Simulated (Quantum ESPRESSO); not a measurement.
Run report: NiPt, band-structure run

NiPt (R-3m, 2 atoms in the cell), computed with Kohn-Sham DFT of a periodic cell, PBEsol, spin-orbit coupling, PseudoDojo 0.4 FR PBEsol standard (Quantum ESPRESSO 7.5).

The structure derives from a Materials Project entry.

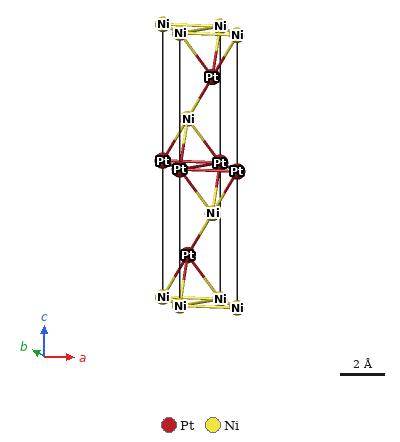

The structure as given in the input (ball-and-stick view of the cell 3 times as large as that of the calculation, set on its symmetry axes, seen slightly off an axis). An atom can appear more than once, as a periodic image.

**Summary**

| quantity | value |
| --- | --- |
| outcome | converged |
| space group (tolerance 0.01 Å) | R-3m (166) |
| electrons treated | 36 |
| free energy | −8120.1688 eV |
| Fermi energy | 20.547 eV |
| gap on the k-point mesh | none (metallic) |
| net moment of the cell | 1.05 μB |
| integrated absolute moment | 1.15 μB |
| pressure | −6.90 GPa |
| largest force (length of the vector) | under 0.001 eV/Å |
| hardware | 2 threads of AMD EPYC (Zen 3), 192 GiB of memory available, shared host |
| wall time | 21 min (CPU time 41 min) |
| peak memory | 1.1 GiB |

**Notes**

Points of doubt noted for this run: coarse mesh. The cell is under a tension of 6.9 GPa at this level, so it is not at its volume of zero pressure.

**The input**
```
&CONTROL
  calculation = 'scf'
  prefix = 'pwscf'
  outdir = './tmp'
  pseudo_dir = './pseudo'
  tprnfor = .true.
  tstress = .true.
  disk_io = 'low'
/
&SYSTEM
  ibrav = 0
  celldm(1) = 8
  nat = 2
  ntyp = 2
  ecutwfc = 98
  nbnd = 58
  occupations = 'smearing'
  smearing = 'fd'
  degauss = 0.00367493
  noncolin = .true.
  lspinorb = .true.
  starting_magnetization(1) = 0
  starting_magnetization(2) = 0.0556
  angle1(2) = 90
  angle2(2) = 0
/
&ELECTRONS
  conv_thr = 4d-10
  electron_maxstep = 120
  mixing_beta = 0.3
/
ATOMIC_SPECIES
Pt   195.0840 Pt.upf
Ni    58.6934 Ni.upf
CELL_PARAMETERS alat
  0.3197416230591   0.1846029121479   0.9991089140730
 -0.3197416230591   0.1846029121479   0.9991089140730
  0.0000000000000  -0.3692058242958   0.9991089140730
ATOMIC_POSITIONS crystal
Pt     0.5000000000    0.5000000000    0.5000000000
Ni     0.0000000000    0.0000000000    0.0000000000
K_POINTS automatic
8 8 8 0 0 0
```

**File bands.in**
```
&CONTROL
  calculation = 'bands'
  prefix = 'pwscf'
  outdir = './tmp'
  pseudo_dir = './pseudo'
  disk_io = 'low'
  verbosity = 'high'
/
&SYSTEM
  ibrav = 0
  celldm(1) = 8
  nat = 2
  ntyp = 2
  ecutwfc = 98
  nbnd = 58
  occupations = 'smearing'
  smearing = 'fd'
  degauss = 0.00367493
  noncolin = .true.
  lspinorb = .true.
  starting_magnetization(1) = 0
  starting_magnetization(2) = 0.0556
  angle1(2) = 90
  angle2(2) = 0
/
&ELECTRONS
  conv_thr = 1d-08
  electron_maxstep = 120
  mixing_beta = 0.3
  diago_full_acc = .true.
  startingwfc = 'random'
/
ATOMIC_SPECIES
Pt   195.0840 Pt.upf
Ni    58.6934 Ni.upf
CELL_PARAMETERS alat
  0.3197416230591   0.1846029121479   0.9991089140730
 -0.3197416230591   0.1846029121479   0.9991089140730
  0.0000000000000  -0.3692058242958   0.9991089140730
ATOMIC_POSITIONS crystal
Pt     0.5000000000    0.5000000000    0.5000000000
Ni     0.0000000000    0.0000000000    0.0000000000
K_POINTS crystal
60
 0.0000000000  0.0000000000  0.0000000000 1
 0.0625000000  0.0000000000  0.0000000000 1
 0.1250000000  0.0000000000  0.0000000000 1
 0.1875000000  0.0000000000  0.0000000000 1
 0.2500000000  0.0000000000  0.0000000000 1
 0.3125000000  0.0000000000  0.0000000000 1
 0.3750000000  0.0000000000  0.0000000000 1
 0.4375000000  0.0000000000  0.0000000000 1
 0.5000000000  0.0000000000  0.0000000000 1
 0.5000000000  0.0378852066 -0.0378852066 1
 0.5000000000  0.0757704133 -0.0757704133 1
 0.5000000000  0.1136556199 -0.1136556199 1
 0.5000000000  0.1515408265 -0.1515408265 1
 0.5000000000  0.1894260331 -0.1894260331 1
 0.8105739669  0.5000000000  0.1894260331 1
 0.7760657483  0.5000000000  0.2239342517 1
 0.7415575298  0.5000000000  0.2584424702 1
 0.7070493112  0.5000000000  0.2929506888 1
 0.6725410927  0.5000000000  0.3274589073 1
 0.6380328742  0.5000000000  0.3619671258 1
 0.6035246556  0.5000000000  0.3964753444 1
 0.5690164371  0.5000000000  0.4309835629 1
 0.5345082185  0.5000000000  0.4654917815 1
 0.5000000000  0.5000000000  0.5000000000 1
 0.3750000000  0.3750000000  0.3750000000 1
 0.2500000000  0.2500000000  0.2500000000 1
 0.1250000000  0.1250000000  0.1250000000 1
 0.0000000000  0.0000000000  0.0000000000 1
 0.0313375470  0.0000000000 -0.0313375470 1
 0.0626750939  0.0000000000 -0.0626750939 1
 0.0940126409  0.0000000000 -0.0940126409 1
 0.1253501878  0.0000000000 -0.1253501878 1
 0.1566877348  0.0000000000 -0.1566877348 1
 0.1880252818  0.0000000000 -0.1880252818 1
 0.2193628287  0.0000000000 -0.2193628287 1
 0.2507003757  0.0000000000 -0.2507003757 1
 0.2820379227  0.0000000000 -0.2820379227 1
 0.3133754696  0.0000000000 -0.3133754696 1
 0.3447130166  0.0000000000 -0.3447130166 1
 0.6552869834  0.3447130166  0.0000000000 1
 0.6242295867  0.3757704133  0.0000000000 1
 0.5931721901  0.4068278099  0.0000000000 1
 0.5621147934  0.4378852066  0.0000000000 1
 0.5310573967  0.4689426033  0.0000000000 1
 0.5000000000  0.5000000000  0.0000000000 1
 0.6552869834  0.6552869834  0.1894260331 1
 0.6397582851  0.6397582851  0.2204834298 1
 0.6242295867  0.6242295867  0.2515408265 1
 0.6087008884  0.6087008884  0.2825982232 1
 0.5931721901  0.5931721901  0.3136556199 1
 0.5776434917  0.5776434917  0.3447130166 1
 0.5621147934  0.5621147934  0.3757704133 1
 0.5465860950  0.5465860950  0.4068278099 1
 0.5310573967  0.5310573967  0.4378852066 1
 0.5155286983  0.5155286983  0.4689426033 1
 0.5000000000  0.5000000000  0.5000000000 1
 0.5000000000  0.0000000000  0.0000000000 1
 0.6035246556  0.1149043389  0.1149043389 1
 0.7070493112  0.2298086777  0.2298086777 1
 0.8105739669  0.3447130166  0.3447130166 1
```

Launch command:
```bash
OMP_NUM_THREADS=1 mpirun -n 2 pw.x -nk 2 -in pw.in > pw.out
OMP_NUM_THREADS=1 mpirun -n 2 pw.x -nk 2 -in bands.in > bands.out
```

**What the program printed**
```
This program is part of the open-source Quantum ESPRESSO suite
     for quantum simulation of materials; please cite
         "P. Giannozzi et al., J. Phys.:Condens. Matter 21 395502 (2009);
         "P. Giannozzi et al., J. Phys.:Condens. Matter 29 465901 (2017);
         "P. Giannozzi et al., J. Chem. Phys. 152 154105 (2020);
          URL
     in publications or presentations arising from this work. More details at

     Fixed quantization axis for GGA:     1.000000    0.000000    0.000000
     Message from routine setup:
     using ibrav=0 with symmetry is DISCOURAGED, use correct ibrav instead

     K-points division:     npool     =       2
     Subspace diagonalization in iterative solution of the eigenvalue problem:
     a serial algorithm will be used

     G-vector sticks info
     --------------------
     sticks:   dense  smooth     PW     G-vecs:    dense   smooth      PW
     Sum        1299    1299    409                23679    23679    4211

     Using Slab Decomposition

     bravais-lattice index     =            0
     lattice parameter (alat)  =       8.0000  a.u.
     unit-cell volume          =     181.1639 (a.u.)^3
     number of atoms/cell      =            2
     number of atomic types    =            2
     number of electrons       =        36.00
     number of Kohn-Sham states=           58
     kinetic-energy cutoff     =      98.0000  Ry
     charge density cutoff     =     392.0000  Ry
     scf convergence threshold =      4.0E-10
     mixing beta               =       0.3000
     number of iterations used =            8  plain     mixing
     Exchange-correlation= PBESOL
                           (   1   4  10   8   0   0   0)
     Noncollinear calculation with spin-orbit

     celldm(1)=   8.000000  celldm(2)=   0.000000  celldm(3)=   0.000000
     celldm(4)=   0.000000  celldm(5)=   0.000000  celldm(6)=   0.000000

     crystal axes: (cart. coord. in units of alat)
               a(1) = (   0.319742   0.184603   0.999109 )
               a(2) = (  -0.319742   0.184603   0.999109 )
               a(3) = (   0.000000  -0.369206   0.999109 )

     reciprocal axes: (cart. coord. in units 2 pi/alat)
               b(1) = (  1.563763  0.902839  0.333631 )
               b(2) = ( -1.563763  0.902839  0.333631 )
               b(3) = ( -0.000000 -1.805678  0.333631 )

     PseudoPot. # 1 for Pt read from file:
     Pt.upf
     Pseudo is Norm-conserving + core correction, Zval = 18.0
     Generated using ONCVPSP code by D. R. Hamann
     Using radial grid of 1358 points, 14 beta functions with:
                l(1) =   0
                l(2) =   0
                l(3) =   1
                l(4) =   1
                l(5) =   1
                l(6) =   1
                l(7) =   2
                l(8) =   2
                l(9) =   2
               l(10) =   2
               l(11) =   3
               l(12) =   3
               l(13) =   3
               l(14) =   3

     PseudoPot. # 2 for Ni read from file:
     Ni.upf
     Pseudo is Norm-conserving + core correction, Zval = 18.0
     Generated using ONCVPSP code by D. R. Hamann
     Using radial grid of 1356 points, 10 beta functions with:
                l(1) =   0
                l(2) =   0
                l(3) =   1
                l(4) =   1
                l(5) =   1
                l(6) =   1
                l(7) =   2
                l(8) =   2
                l(9) =   2
               l(10) =   2

     atomic species   valence    mass     pseudopotential
     Pt               18.00   195.08400     Pt( 1.00)
     Ni               18.00    58.69340     Ni( 1.00)

      4 Sym. Ops., with inversion, found

   Cartesian axes

     site n.     atom                  positions (alat units)
         1        Pt     tau(   1) = (   0.0000000   0.0000000   1.4986634  )
         2        Ni     tau(   2) = (   0.0000000   0.0000000   0.0000000  )

     number of k points=   150  Fermi-Dirac smearing, width (Ry)=  0.0037

     Number of k-points >= 100: set verbosity='high' to print them.

     Dense  grid:    23679 G-vectors     FFT dimensions: (  54,  54,  54)

     Generating pointlists ...
     new r_m :   0.2562 (alat units)  2.0499 (a.u.) for type    1
     new r_m :   0.2562 (alat units)  2.0499 (a.u.) for type    2

     Initial potential from superposition of free atoms

     starting charge      35.9997, renormalised to      36.0000

 ==============================================================================
     atom number    1 relative position :    0.0000   0.0000   1.4987
     charge :    15.918956  (integrated on a sphere of radius 0.256)
     magnetization :          0.013183    0.000000    0.000000
     magnetization/charge:    0.000828    0.000000    0.000000
     polar coord.: r, theta, phi [deg] :     0.013183   90.000000    0.000000

 ==============================================================================

 ==============================================================================
     atom number    2 relative position :    0.0000   0.0000   0.0000
     charge :    16.807752  (integrated on a sphere of radius 0.256)
     magnetization :          0.918511    0.000000    0.000000
     magnetization/charge:    0.054648    0.000000    0.000000
     polar coord.: r, theta, phi [deg] :     0.918511   90.000000    0.000000

 ==============================================================================
     Starting wfcs are   40 randomized atomic wfcs +   18 random wfcs

     Self-consistent Calculation

     iteration #  1     ecut=    98.00 Ry     beta= 0.30
     Davidson diagonalization with overlap
     ethr =  1.00E-02,  avg # of iterations =  6.0

     total energy              =    -596.02734669 Ry
     estimated scf accuracy    <       2.21976849 Ry

     total magnetization       =     0.13     0.00     0.00 Bohr mag/cell
     absolute magnetization    =     0.18 Bohr mag/cell

     iteration #  2     ecut=    98.00 Ry     beta= 0.30
     Davidson diagonalization with overlap
     ethr =  6.17E-03,  avg # of iterations =  1.9

     total energy              =    -596.21514752 Ry
     estimated scf accuracy    <       7.79385269 Ry

     total magnetization       =     0.98    -0.00     0.00 Bohr mag/cell
     absolute magnetization    =     1.03 Bohr mag/cell

     iteration #  3     ecut=    98.00 Ry     beta= 0.30
     Davidson diagonalization with overlap
     ethr =  6.17E-03,  avg # of iterations =  1.1

     total energy              =    -596.81886215 Ry
     estimated scf accuracy    <       0.00892066 Ry

     total magnetization       =     0.86     0.00    -0.00 Bohr mag/cell
     absolute magnetization    =     0.89 Bohr mag/cell

     iteration #  4     ecut=    98.00 Ry     beta= 0.30
     Davidson diagonalization with overlap
     ethr =  2.48E-05,  avg # of iterations =  4.6

     total energy              =    -596.82038505 Ry
     estimated scf accuracy    <       0.00400787 Ry

     total magnetization       =     0.88    -0.00     0.00 Bohr mag/cell
     absolute magnetization    =     0.91 Bohr mag/cell

     iteration #  5     ecut=    98.00 Ry     beta= 0.30
     Davidson diagonalization with overlap
     ethr =  1.11E-05,  avg # of iterations =  1.3

     total energy              =    -596.82073582 Ry
     estimated scf accuracy    <       0.00335533 Ry

     total magnetization       =     0.98     0.00     0.00 Bohr mag/cell
     absolute magnetization    =     1.03 Bohr mag/cell

     iteration #  6     ecut=    98.00 Ry     beta= 0.30
     Davidson diagonalization with overlap
     ethr =  9.32E-06,  avg # of iterations =  1.1

     total energy              =    -596.82092996 Ry
     estimated scf accuracy    <       0.00145692 Ry

     total magnetization       =     0.94     0.00    -0.00 Bohr mag/cell
     absolute magnetization    =     1.01 Bohr mag/cell

     iteration #  7     ecut=    98.00 Ry     beta= 0.30
     Davidson diagonalization with overlap
     ethr =  4.05E-06,  avg # of iterations =  1.2

     total energy              =    -596.82125958 Ry
     estimated scf accuracy    <       0.00319947 Ry

     total magnetization       =     1.03     0.00     0.00 Bohr mag/cell
     absolute magnetization    =     1.11 Bohr mag/cell

     iteration #  8     ecut=    98.00 Ry     beta= 0.30
     Davidson diagonalization with overlap
     ethr =  4.05E-06,  avg # of iterations =  1.0

     total energy              =    -596.82136478 Ry
     estimated scf accuracy    <       0.00036535 Ry

     total magnetization       =     1.03     0.00     0.00 Bohr mag/cell
     absolute magnetization    =     1.11 Bohr mag/cell

     iteration #  9     ecut=    98.00 Ry     beta= 0.30
     Davidson diagonalization with overlap
     ethr =  1.01E-06,  avg # of iterations =  1.1

     total energy              =    -596.82136860 Ry
     estimated scf accuracy    <       0.00031301 Ry

     total magnetization       =     1.03    -0.00    -0.00 Bohr mag/cell
     absolute magnetization    =     1.11 Bohr mag/cell

     iteration # 10     ecut=    98.00 Ry     beta= 0.30
     Davidson diagonalization with overlap
     ethr =  8.69E-07,  avg # of iterations =  1.1

     total energy              =    -596.82138800 Ry
     estimated scf accuracy    <       0.00006756 Ry

     total magnetization       =     1.05    -0.00    -0.00 Bohr mag/cell
     absolute magnetization    =     1.14 Bohr mag/cell

     iteration # 11     ecut=    98.00 Ry     beta= 0.30
     Davidson diagonalization with overlap
     ethr =  1.88E-07,  avg # of iterations =  1.1

     total energy              =    -596.82139564 Ry
     estimated scf accuracy    <       0.00000289 Ry

     total magnetization       =     1.05     0.00    -0.00 Bohr mag/cell
     absolute magnetization    =     1.15 Bohr mag/cell

     iteration # 12     ecut=    98.00 Ry     beta= 0.30
     Davidson diagonalization with overlap
     ethr =  8.02E-09,  avg # of iterations =  2.0

     total energy              =    -596.82139612 Ry
     estimated scf accuracy    <       0.00000014 Ry

     total magnetization       =     1.05     0.00     0.00 Bohr mag/cell
     absolute magnetization    =     1.15 Bohr mag/cell

     iteration # 13     ecut=    98.00 Ry     beta= 0.30
     Davidson diagonalization with overlap
     ethr =  4.01E-10,  avg # of iterations =  2.0

     total energy              =    -596.82139615 Ry
     estimated scf accuracy    <       0.00000004 Ry

     total magnetization       =     1.05     0.00     0.00 Bohr mag/cell
     absolute magnetization    =     1.15 Bohr mag/cell

     iteration # 14     ecut=    98.00 Ry     beta= 0.30
     Davidson diagonalization with overlap
     ethr =  1.07E-10,  avg # of iterations =  1.0

     total energy              =    -596.82139616 Ry
     estimated scf accuracy    <          3.4E-09 Ry

     total magnetization       =     1.05    -0.00     0.00 Bohr mag/cell
     absolute magnetization    =     1.15 Bohr mag/cell

     iteration # 15     ecut=    98.00 Ry     beta= 0.30
     Davidson diagonalization with overlap
     ethr =  9.58E-12,  avg # of iterations =  1.4

 ==============================================================================
     atom number    1 relative position :    0.0000   0.0000   1.4987
     charge :    15.582478  (integrated on a sphere of radius 0.256)
     magnetization :          0.274012    0.000000    0.000000
     magnetization/charge:    0.017585    0.000000    0.000000
     polar coord.: r, theta, phi [deg] :     0.274012   90.000000    0.000000

 ==============================================================================

 ==============================================================================
     atom number    2 relative position :    0.0000   0.0000   0.0000
     charge :    16.903830  (integrated on a sphere of radius 0.256)
     magnetization :          0.813244    0.000000    0.000000
     magnetization/charge:    0.048110    0.000000    0.000000
     polar coord.: r, theta, phi [deg] :     0.813244   90.000000    0.000000

 ==============================================================================

     End of self-consistent calculation

     Number of k-points >= 100: set verbosity='high' to print the bands.

     the Fermi energy is    20.5471 ev

!    total energy              =    -596.82139616 Ry
     estimated scf accuracy    <          3.3E-10 Ry
     smearing contrib. (-TS)   =      -0.00179230 Ry
     internal energy E=F+TS    =    -596.81960387 Ry

     The total energy is F=E-TS. E is the sum of the following terms:
     one-electron contribution =    -227.55523634 Ry
     hartree contribution      =     137.21541931 Ry
     xc contribution           =     -89.84377870 Ry
     ewald contribution        =    -416.63600814 Ry

     total magnetization       =     1.05     0.00     0.00 Bohr mag/cell
     absolute magnetization    =     1.15 Bohr mag/cell

     convergence has been achieved in  15 iterations

     Forces acting on atoms (cartesian axes, Ry/au):

     atom    1 type  1   force =     0.00000000    0.00000000    0.00000000
     atom    2 type  2   force =     0.00000000    0.00000000    0.00000000

     Total force =     0.000000     Total SCF correction =     0.000000

     Computing stress (Cartesian axis) and pressure

          total   stress  (Ry/bohr**3)                   (kbar)     P=      -69.05
  -0.00045061   0.00000000   0.00000000          -66.29        0.00        0.00
   0.00000000  -0.00044677   0.00000042            0.00      -65.72        0.06
  -0.00000000   0.00000042  -0.00051077           -0.00        0.06      -75.14

=------------------------------------------------------------------------------=
   JOB DONE.
=------------------------------------------------------------------------------=
```

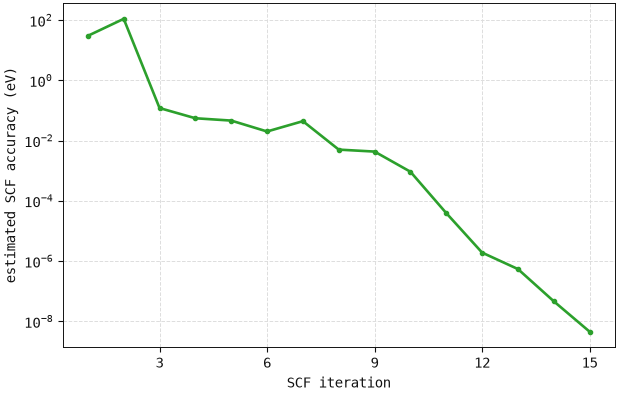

Convergence of the self-consistent field: estimated SCF accuracy against the iteration. The field takes 15 iterations in all.
